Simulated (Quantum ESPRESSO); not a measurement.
# La2Sb: band-structure run (part 3 of 3)

La2Sb (I4/mmm, 6 atoms in the cell); Kohn-Sham DFT of a periodic cell, PBE, GBRV 1.5 PBE, no spin polarisation (Quantum ESPRESSO 7.5); cutoff 612.26 eV, 8×8×8 k-mesh, fermi-dirac of 0.05 eV. The structure derives from an entry of the Crystallography Open Database.

Geometry of the input (Å; fractional positions):
```
-2.3145  2.3145  9.0490
2.3145  -2.3145  9.0490
2.3145  2.3145  -9.0490
La 0.6797  0.6797  0.0000
La 0.3203  0.3203  -0.0000
La 0.0000  0.5000  0.5000
La 0.5000  0.0000  0.5000
Sb 0.8623  0.8623  -0.0000
Sb 0.1377  0.1377  0.0000
```

Output, continued:
```
   -21.1534 -21.1477 -20.7698 -20.6896 -16.5228 -16.5227 -16.5165 -16.5157
   -16.5138 -16.5136 -16.5122 -16.5120 -16.5090 -16.5089  -5.7373  -5.4881
    -5.0142  -5.0118  -4.9293  -4.8140  -4.7930  -4.7073  -4.3928  -4.3284
    -3.7201  -3.4007   2.9232   3.1496   8.8280   9.1127   9.2885   9.6030
     9.9791   9.9897  10.9568  11.6274  11.6739  11.9108  12.5029  12.6738
    13.3719  13.4021  13.4764  13.5757  13.6245  13.6385  13.6637  13.6929
    13.7320

          k = 0.0000-0.5197 0.2659 (  6689 PWs)   bands (ev):

   -21.1707 -21.1436 -20.9252 -20.5402 -16.5243 -16.5243 -16.5176 -16.5156
   -16.5134 -16.5132 -16.5129 -16.5124 -16.5110 -16.5103  -5.2295  -5.1758
    -5.0797  -4.9631  -4.8382  -4.8272  -4.7390  -4.7240  -4.4741  -4.2000
    -3.9456  -3.9073   2.8476   3.1263   8.6431   9.0782   9.3427   9.6944
    10.0581  10.3328  10.6130  11.6678  11.7416  11.8308  12.1804  12.4246
    12.7873  12.9827  13.2737  13.3584  13.4160  13.5934  13.6196  13.6499
    13.7431

          k = 0.2599-0.2599 0.2659 (  6666 PWs)   bands (ev):

   -21.1752 -21.1425 -20.9630 -20.4988 -16.5240 -16.5239 -16.5176 -16.5151
   -16.5134 -16.5130 -16.5129 -16.5128 -16.5114 -16.5105  -5.4536  -5.1437
    -5.0856  -4.9205  -4.8817  -4.8033  -4.7366  -4.7282  -4.4921  -4.1610
    -3.9628  -3.5661   2.6918   3.0518   8.5622   9.1310   9.7978   9.8723
    10.2033  10.2317  10.4423  11.3108  11.5367  11.7343  12.0594  12.4808
    12.8056  13.1174  13.2569  13.3211  13.4584  13.4876  13.5820  13.5824
    13.7447

          k =-2.0788-0.7796-0.1994 (  6675 PWs)   bands (ev):

   -21.1616 -21.1474 -20.8393 -20.6306 -16.5248 -16.5248 -16.5173 -16.5164
   -16.5134 -16.5133 -16.5128 -16.5118 -16.5104 -16.5098  -5.0792  -5.0708
    -4.9641  -4.9348  -4.8654  -4.7843  -4.7372  -4.7163  -4.4271  -4.2860
    -4.2652  -4.2214   3.1190   3.2175   8.4492   8.6977   9.3822   9.5425
     9.9319  10.0521  11.1203  11.8434  11.9386  12.3118  12.5984  12.6304
    12.9403  13.0749  13.3307  13.3470  13.3792  13.6210  13.6788  13.6844
    13.7087

          k =-1.8190-0.5197-0.1994 (  6672 PWs)   bands (ev):

   -21.1683 -21.1442 -20.9105 -20.5546 -16.5242 -16.5242 -16.5174 -16.5157
   -16.5134 -16.5131 -16.5129 -16.5124 -16.5108 -16.5101  -5.4523  -5.0529
    -4.9670  -4.9327  -4.8512  -4.8145  -4.7375  -4.7162  -4.4682  -4.3154
    -4.2120  -3.6249   2.9173   3.1000   8.6627   8.9642   9.3585   9.7663
    10.0476  10.1523  10.6748  11.5143  11.7536  11.9332  12.3318  12.7350
    12.8116  13.0888  13.1894  13.2956  13.4845  13.6057  13.6378  13.6464
    13.7331

          k =-0.0000 1.0394-0.1329 (  6674 PWs)   bands (ev):

   -21.1540 -21.1529 -20.7367 -20.7349 -16.5250 -16.5250 -16.5171 -16.5167
   -16.5135 -16.5133 -16.5128 -16.5116 -16.5101 -16.5096  -5.1004  -5.0682
    -4.8306  -4.8168  -4.7924  -4.7692  -4.7115  -4.6345  -4.4991  -4.4946
    -4.3940  -4.3405   3.2270   3.2624   8.2566   8.6371   9.5163   9.5708
     9.6915   9.9091  11.7105  11.8149  11.8212  12.2998  12.6210  12.9688
    13.0898  13.2885  13.3601  13.4175  13.4802  13.6080  13.6485  13.7055
    13.7066

          k =-1.8190-0.7796-0.1329 (  6678 PWs)   bands (ev):

   -21.1601 -21.1475 -20.8305 -20.6376 -16.5245 -16.5244 -16.5171 -16.5163
   -16.5134 -16.5132 -16.5129 -16.5118 -16.5102 -16.5096  -5.3345  -5.0544
    -5.0181  -4.9013  -4.8478  -4.7936  -4.7590  -4.6058  -4.4919  -4.4183
    -4.2891  -3.8358   3.1239   3.1721   8.5536   8.6657   9.3562   9.6215
     9.9109  10.0560  11.2228  11.6481  11.7418  12.2741  12.4818  12.8367
    13.0232  13.2081  13.3390  13.4215  13.4649  13.6608  13.6855  13.7034
    13.7123

          k =-1.5591-0.5197-0.1329 (  6672 PWs)   bands (ev):

   -21.1632 -21.1452 -20.8687 -20.5958 -16.5240 -16.5239 -16.5171 -16.5158
   -16.5133 -16.5131 -16.5129 -16.5122 -16.5102 -16.5097  -5.5914  -4.9964
    -4.9717  -4.9497  -4.9068  -4.8051  -4.7874  -4.6075  -4.4517  -4.4446
    -4.2454  -3.4864   3.0168   3.0932   8.6667   8.7835   9.6352   9.6974
     9.8756   9.9830  10.9939  11.4540  11.6824  11.7745  12.4688  12.9746
    13.1269  13.1585  13.3745  13.4994  13.5421  13.5880  13.6815  13.6836
    13.7162

          k = 0.0000 0.7796-0.0665 (  6689 PWs)   bands (ev):

   -21.1626 -21.1464 -20.8393 -20.6306 -16.5248 -16.5248 -16.5175 -16.5161
   -16.5134 -16.5133 -16.5129 -16.5118 -16.5104 -16.5098  -5.1224  -5.1010
    -4.9285  -4.8905  -4.8006  -4.7945  -4.7650  -4.7278  -4.4581  -4.2732
    -4.2682  -4.2208   3.0784   3.2461   8.4047   8.9505   9.4273   9.6271
     9.6402   9.9571  11.2172  11.6963  11.9823  12.0394  12.5996  12.8320
    13.0365  13.0601  13.3074  13.3784  13.4979  13.6314  13.6420  13.6893
    13.7212

          k = 0.2599 1.0394-0.0665 (  6668 PWs)   bands (ev):

   -21.1533 -21.1524 -20.7354 -20.7338 -16.5246 -16.5245 -16.5170 -16.5165
   -16.5135 -16.5131 -16.5130 -16.5116 -16.5099 -16.5094  -5.1623  -5.1109
    -5.0764  -4.9613  -4.8580  -4.8030  -4.7601  -4.6666  -4.3907  -4.3427
    -4.2114  -4.0892   3.1925   3.2151   8.3747   8.7699   9.4004   9.5469
     9.6709  10.0525  11.5300  11.7277  11.8418  12.1844  12.6508  13.0876
    13.1299  13.2024  13.3290  13.4129  13.4328  13.5729  13.6593  13.6935
    13.7453

          k =-1.5591-0.7796-0.0665 (  6672 PWs)   bands (ev):

   -21.1570 -21.1474 -20.8058 -20.6579 -16.5237 -16.5236 -16.5166 -16.5161
   -16.5135 -16.5133 -16.5128 -16.5119 -16.5096 -16.5092  -5.5992  -5.1957
    -5.0113  -4.9795  -4.9101  -4.8646  -4.8015  -4.6619  -4.4079  -4.2989
    -4.0796  -3.5333   3.0217   3.1695   8.6268   8.7966   9.4227   9.7824
     9.7891  10.0608  11.2457  11.5726  11.6363  11.9956  12.1721  13.1858
    13.2015  13.3656  13.4199  13.5330  13.5440  13.5912  13.6419  13.7126
    13.7316

          k = 0.0000 0.5197 0.0000 (  6683 PWs)   bands (ev):

   -21.1721 -21.1421 -20.9253 -20.5402 -16.5243 -16.5243 -16.5177 -16.5155
   -16.5133 -16.5132 -16.5130 -16.5123 -16.5110 -16.5103  -5.2352  -5.1737
    -5.1126  -4.9222  -4.8348  -4.8205  -4.7562  -4.7187  -4.4744  -4.1980
    -3.9477  -3.9071   2.7900   3.1717   8.6268   9.2743   9.4214   9.8281
     9.8572  10.1855  10.5543  11.4924  11.7893  11.8146  11.9832  12.6203
    12.6979  13.0568  13.3786  13.4626  13.5062  13.6172  13.6220  13.6678
    13.6816

          k = 0.2599 0.7796 0.0000 (  6666 PWs)   bands (ev):

   -21.1613 -21.1464 -20.8305 -20.6376 -16.5245 -16.5244 -16.5174 -16.5159
   -16.5135 -16.5131 -16.5130 -16.5118 -16.5101 -16.5096  -5.3459  -5.1055
    -4.9911  -4.8746  -4.8276  -4.7756  -4.7414  -4.6242  -4.4945  -4.4521
    -4.2799  -3.8359   3.0845   3.1952   8.5453   9.0241   9.3337   9.5170
     9.7512   9.9215  11.2819  11.5078  11.8993  11.9058  12.6767  13.0220
    13.0780  13.2470  13.3556  13.3774  13.4922  13.6215  13.6809  13.7000
    13.7206

          k = 0.5197 1.0394 0.0000 (  6669 PWs)   bands (ev):

   -21.1517 -21.1511 -20.7321 -20.7312 -16.5235 -16.5235 -16.5166 -16.5161
   -16.5137 -16.5133 -16.5127 -16.5117 -16.5093 -16.5091  -5.5158  -5.4004
    -5.0530  -4.9910  -4.9069  -4.8310  -4.7626  -4.6953  -4.3757  -4.3515
    -3.8026  -3.6993   3.0297   3.1848   8.6631   9.0263   9.2448   9.5114
     9.8104  10.1619  11.0904  11.5888  11.9486  12.0698  12.4969  12.8326
    13.0728  13.3230  13.4569  13.5182  13.5679  13.6060  13.6719  13.6722
    13.7413

          k =-1.2993-0.7796 0.0000 (  6672 PWs)   bands (ev):

   -21.1532 -21.1479 -20.7698 -20.6896 -16.5228 -16.5227 -16.5162 -16.5161
   -16.5138 -16.5135 -16.5125 -16.5118 -16.5090 -16.5089  -5.7356  -5.4886
    -5.0320  -4.9897  -4.8690  -4.8537  -4.8445  -4.6906  -4.3927  -4.3198
    -3.7202  -3.4008   2.9105   3.1691   8.7158   8.9547   9.3970   9.8045
     9.8688  10.1581  10.9070  11.6053  11.7895  11.9189  12.2863  12.7066
    13.3364  13.4044  13.5653  13.5840  13.5949  13.6509  13.6533  13.7013
    13.7444

          k = 1.0394 1.0394 0.2659 (  6656 PWs)   bands (ev):

   -21.1493 -21.1493 -20.7275 -20.7275 -16.5219 -16.5219 -16.5161 -16.5155
   -16.5139 -16.5139 -16.5119 -16.5119 -16.5086 -16.5085  -5.8408  -5.6998
    -5.0367  -5.0367  -4.8301  -4.8301  -4.8127  -4.7586  -4.3596  -4.3596
    -3.4206  -3.3276   2.8130   3.1376   9.0178   9.1432   9.1432   9.8752
    10.0234  10.0234  10.8005  11.6186  11.6186  12.0738  12.0738  12.9360
    13.4303  13.4643  13.4645  13.6158  13.6419  13.6421  13.7156  13.7164
    13.7271

          k = 0.0000 0.0000 0.2659 (  6701 PWs)   bands (ev):

   -21.1804 -21.1423 -21.0003 -20.4577 -16.5237 -16.5236 -16.5177 -16.5147
   -16.5135 -16.5135 -16.5129 -16.5129 -16.5119 -16.5110  -5.3930  -5.3930
    -5.1133  -4.8626  -4.8626  -4.8471  -4.7164  -4.7164  -4.5143  -4.1229
    -3.5984  -3.5984   2.5185   2.9787   8.3147   9.5135   9.8656   9.8656
    10.0753  10.9027  10.9027  10.9857  11.0230  11.4071  12.1113  12.5660
    12.5660  13.1978  13.2858  13.3750  13.3751  13.4407  13.4943  13.5109
    13.7127

          k = 0.0000-0.2599 0.3323 (  6671 PWs)   bands (ev):

   -21.1768 -21.1434 -20.9810 -20.4792 -16.5239 -16.5238 -16.5176 -16.5150
   -16.5135 -16.5132 -16.5128 -16.5128 -16.5116 -16.5108  -5.3511  -5.3378
    -5.1021  -4.9129  -4.8503  -4.7999  -4.7416  -4.7201  -4.5151  -4.1430
    -3.6938  -3.6812   2.6507   2.9873   8.4769   9.2331   9.7674   9.7820
    10.2645  10.4046  10.7340  11.2580  11.4075  11.5090  12.2413  12.4507
    12.7027  12.9600  13.1507  13.2474  13.4969  13.5081  13.5236  13.5816
    13.7364

          k =-2.0788-0.5197-0.1329 (  6670 PWs)   bands (ev):

   -21.1696 -21.1447 -20.9251 -20.5402 -16.5243 -16.5243 -16.5174 -16.5158
   -16.5134 -16.5131 -16.5128 -16.5124 -16.5110 -16.5103  -5.2244  -5.1772
    -5.0527  -4.9792  -4.8757  -4.8214  -4.7282  -4.7178  -4.4759  -4.2011
    -3.9442  -3.9075   2.9055   3.0771   8.6650   8.9323   9.3387   9.6302
    10.2144  10.4053  10.5513  11.7452  11.8471  11.8568  12.2800  12.3954
    12.7293  13.0473  13.0590  13.2339  13.3527  13.6036  13.6360  13.6638
    13.7438

          k =-1.8190-0.2599-0.1329 (  6657 PWs)   bands (ev):

   -21.1738 -21.1442 -20.9628 -20.4988 -16.5239 -16.5239 -16.5175 -16.5152
   -16.5134 -16.5129 -16.5129 -16.5128 -16.5114 -16.5106  -5.4528  -5.1468
    -5.0837  -4.9120  -4.8704  -4.8125  -4.7370  -4.7264  -4.5079  -4.1604
    -3.9617  -3.5661   2.7645   2.9875   8.6089   8.9661   9.7991   9.8227
    10.2418  10.3021  10.4375  11.2772  11.7244  11.8075  12.1792  12.4652
    12.7145  13.0219  13.1747  13.2402  13.4080  13.4943  13.5577  13.6318
    13.7284

          k =-0.0000 1.2993-0.0665 (  6669 PWs)   bands (ev):

   -21.1611 -21.1479 -20.8393 -20.6306 -16.5248 -16.5248 -16.5171 -16.5165
   -16.5133 -16.5133 -16.5128 -16.5118 -16.5104 -16.5098  -5.0532  -5.0436
    -4.9994  -4.9372  -4.9070  -4.7754  -4.7435  -4.6994  -4.4169  -4.2894
    -4.2657  -4.2217   3.1481   3.1933   8.4953   8.5892   9.3654   9.5114
    10.0539  10.0829  11.0406  11.8820  11.9519  12.4683  12.5636  12.6550
    13.0181  13.0317  13.1684  13.2346  13.3774  13.6316  13.6833  13.7054
    13.7140

          k =-1.8190-0.5197-0.0665 (  6681 PWs)   bands (ev):

   -21.1676 -21.1450 -20.9105 -20.5546 -16.5242 -16.5242 -16.5173 -16.5158
   -16.5133 -16.5131 -16.5129 -16.5124 -16.5108 -16.5101  -5.4505  -5.0268
    -4.9797  -4.9238  -4.8933  -4.7940  -4.7502  -4.7114  -4.4669  -4.3127
    -4.2117  -3.6249   2.9715   3.0530   8.6333   8.8703   9.4034   9.7274
    10.1043  10.2783  10.5854  11.5161  11.8928  11.9861  12.4303  12.6547
    12.7426  12.9315  13.1644  13.2993  13.4541  13.6141  13.6550  13.6655
    13.7115

          k = 0.0000 1.0394 0.0000 (  6671 PWs)   bands (ev):

   -21.1540 -21.1529 -20.7367 -20.7349 -16.5250 -16.5250 -16.5171 -16.5167
   -16.5135 -16.5133 -16.5128 -16.5116 -16.5101 -16.5096  -5.1015  -5.0666
    -4.8313  -4.8167  -4.7924  -4.7692  -4.7120  -4.6345  -4.4991  -4.4912
    -4.3991  -4.3380   3.2270   3.2625   8.2534   8.6437   9.5156   9.5492
     9.7109   9.9104  11.7042  11.7986  11.8198  12.2770  12.7683  12.9345
    13.1315  13.1417  13.3871  13.4273  13.4634  13.6027  13.6619  13.7064
    13.7097

          k = 0.2599 1.2993 0.0000 (  6671 PWs)   bands (ev):

   -21.1599 -21.1477 -20.8305 -20.6376 -16.5245 -16.5244 -16.5170 -16.5164
   -16.5133 -16.5132 -16.5129 -16.5119 -16.5101 -16.5096  -5.3324  -5.0380
    -5.0263  -4.9140  -4.8477  -4.7942  -4.7642  -4.6017  -4.4911  -4.4137
    -4.2907  -3.8358   3.1372   3.1617   8.5878   8.5898   9.3640   9.5969
     9.9707  10.0758  11.1927  11.6834  11.7166  12.3192  12.4764  12.9335
    12.9420  13.1381  13.3813  13.3877  13.4464  13.6862  13.6889  13.6947
    13.7147

          k =-1.5591-0.5197 0.0000 (  6668 PWs)   bands (ev):

   -21.1630 -21.1455 -20.8687 -20.5958 -16.5240 -16.5239 -16.5170 -16.5159
   -16.5132 -16.5131 -16.5130 -16.5122 -16.5102 -16.5097  -5.5904  -4.9718
    -4.9595  -4.9474  -4.9433  -4.8158  -4.7902  -4.6009  -4.4523  -4.4420
    -4.2442  -3.4864   3.0308   3.0834   8.6302   8.7416   9.6831   9.7363
     9.8339  10.0383  10.9772  11.5664  11.5810  11.8000  12.4675  12.9354
    13.1168  13.1360  13.3893  13.5197  13.5315  13.5888  13.6837  13.6911
    13.7455

          k = 0.0000-0.0000 0.3988 (  6680 PWs)   bands (ev):

   -21.1784 -21.1447 -20.9999 -20.4577 -16.5237 -16.5236 -16.5176 -16.5146
   -16.5136 -16.5136 -16.5128 -16.5128 -16.5119 -16.5110  -5.3940  -5.3940
    -5.1272  -4.8575  -4.8575  -4.7924  -4.7204  -4.7204  -4.5588  -4.1229
    -3.5985  -3.5985   2.6064   2.8973   8.3546   9.5158   9.8055   9.8055
     9.9222  10.9524  10.9870  11.0102  11.0102  11.4015  12.3009  12.7094
    12.7094  13.1460  13.1891  13.1891  13.2509  13.3633  13.5353  13.5445
    13.7343

          k =-2.0788-0.2599-0.0665 (  6650 PWs)   bands (ev):

   -21.1754 -21.1450 -20.9807 -20.4792 -16.5239 -16.5238 -16.5175 -16.5151
   -16.5136 -16.5131 -16.5128 -16.5127 -16.5116 -16.5108  -5.3510  -5.3387
    -5.1065  -4.9039  -4.8463  -4.7884  -4.7383  -4.7232  -4.5373  -4.1429
    -3.6935  -3.6813   2.7275   2.9162   8.5117   9.1466   9.7361   9.7495
    10.2856  10.3604  10.7955  11.2745  11.4348  11.5929  12.3165  12.6577
    12.7250  12.8478  12.9106  13.1988  13.4726  13.4942  13.5087  13.5965
    13.7324

          k =-0.0000 1.5591-0.0000 (  6668 PWs)   bands (ev):

   -21.1692 -21.1452 -20.9251 -20.5402 -16.5243 -16.5243 -16.5174 -16.5158
   -16.5135 -16.5130 -16.5127 -16.5124 -16.5110 -16.5103  -5.2219  -5.1778
    -5.0423  -4.9777  -4.8986  -4.8188  -4.7301  -4.7090  -4.4771  -4.2015
    -3.9436  -3.9076   2.9445   3.0417   8.6821   8.8684   9.3388   9.6071
    10.3481  10.4315  10.4412  11.7577  11.8547  12.0381  12.1140  12.5659
    12.7338  12.8682  13.0455  13.1963  13.3268  13.6209  13.6352  13.6686
    13.7383

          k =-1.8190-0.2599-0.0000 (  6672 PWs)   bands (ev):

   -21.1731 -21.1449 -20.9627 -20.4988 -16.5240 -16.5239 -16.5175 -16.5153
   -16.5135 -16.5129 -16.5129 -16.5128 -16.5114 -16.5105  -5.4524  -5.1480
    -5.0833  -4.9055  -4.8653  -4.8199  -4.7410  -4.7207  -4.5149  -4.1602
    -3.9613  -3.5662   2.8133   2.9421   8.6356   8.8961   9.8045   9.8152
    10.2439  10.3555  10.3887  11.2711  11.8256  11.8523  12.2430  12.4734
    12.6137  12.9741  13.0950  13.2679  13.3854  13.4987  13.5360  13.6564
    13.7193

          k =-2.0788-2.0788-0.5317 (  6664 PWs)   bands (ev):

   -21.1775 -21.1458 -20.9997 -20.4577 -16.5237 -16.5236 -16.5175 -16.5146
   -16.5136 -16.5136 -16.5128 -16.5128 -16.5118 -16.5110  -5.3944  -5.3944
    -5.1322  -4.8554  -4.8554  -4.7639  -4.7221  -4.7221  -4.5838  -4.1229
    -3.5985  -3.5985   2.6636   2.8428   8.3661   9.6118   9.7600   9.7832
     9.7832  10.9270  10.9875  11.0524  11.0524  11.4129  12.3854  12.8328
    12.8328  13.0474  13.0474  13.1234  13.2383  13.3215  13.5438  13.5593
    13.7301

     the Fermi energy is    11.8441 ev

!    total energy              =    -780.57848077 Ry
     estimated scf accuracy    <          4.1E-10 Ry
     smearing contrib. (-TS)   =      -0.00530661 Ry
     internal energy E=F+TS    =    -780.57317416 Ry

     The total energy is F=E-TS. E is the sum of the following terms:
     one-electron contribution =    -193.24983773 Ry
     hartree contribution      =     135.57889119 Ry
     xc contribution           =    -285.42297002 Ry
     ewald contribution        =    -437.47925761 Ry

     convergence has been achieved in  13 iterations

     negative rho (up, down):  1.956E-01 0.000E+00

     Forces acting on atoms (cartesian axes, Ry/au):

     atom    1 type  1   force =    -0.00000000   -0.00000000   -0.00226363
     atom    2 type  1   force =    -0.00000000   -0.00000000    0.00226363
     atom    3 type  1   force =     0.00000000    0.00000000    0.00000000
     atom    4 type  1   force =    -0.00000000   -0.00000000   -0.00000000
     atom    5 type  2   force =     0.00000000    0.00000000   -0.00013851
     atom    6 type  2   force =     0.00000000   -0.00000000    0.00013851

     Total force =     0.003207     Total SCF correction =     0.000056

     Computing stress (Cartesian axis) and pressure

     negative rho (up, down):  1.956E-01 0.000E+00
          total   stress  (Ry/bohr**3)                   (kbar)     P=       11.41
   0.00007185  -0.00000000  -0.00000000           10.57       -0.00       -0.00
   0.00000000   0.00007185   0.00000000            0.00       10.57        0.00
   0.00000000   0.00000000   0.00008890            0.00        0.00       13.08

=------------------------------------------------------------------------------=
   JOB DONE.
=------------------------------------------------------------------------------=
```

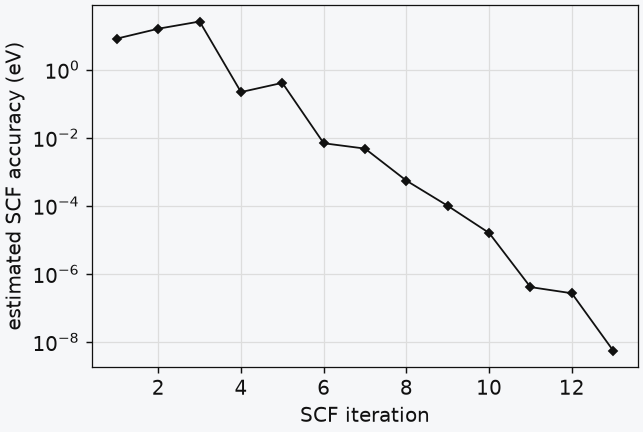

*Convergence of the self-consistent field: estimated SCF accuracy against the iteration.*

The field takes 13 iterations in all.

Cost: the PBE band structure behind this (6 atoms in its input) took 31 min of wall time on 2 MPI ranks of Arm Neoverse V1. The host was shared with other jobs.
